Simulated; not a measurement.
System ZrSe2 (space group P-3m1, No. 164); source of the atomic positions: a calculation's input that goes back to an entry of the Crystallography Open Database (an earlier step may have relaxed or displaced it).

```
CELL_PARAMETERS angstrom
3.79800 0.00000 0.00000
-1.89900 3.28916 0.00000
0.00000 0.00000 6.19200
ATOMIC_POSITIONS crystal
Zr 0.00000 0.00000 0.00000
Se 0.33333 0.66667 0.25000
Se 0.66667 0.33333 0.75000
```

Describe how the polyhedra about Zr are linked (bonds: Se–Zr below 3 Å).

Zr: ZrSe6 octahedron, sharing edges with six neighbours.

They form layers of edge-sharing octahedra parallel to (001).

Centre to centre across a shared edge: 3.80 Å.

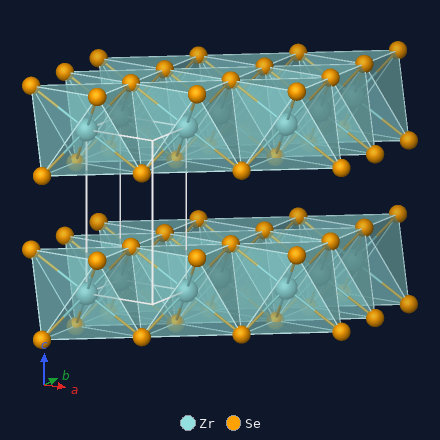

Polyhedra are drawn about Zr (bonds: Se–Zr below 3 Å); other atoms are plain spheres.

Cost: the LDA single point behind this (3 atoms in its input) took 15 s of wall time on one thread (processor not recorded). The program was a development build.
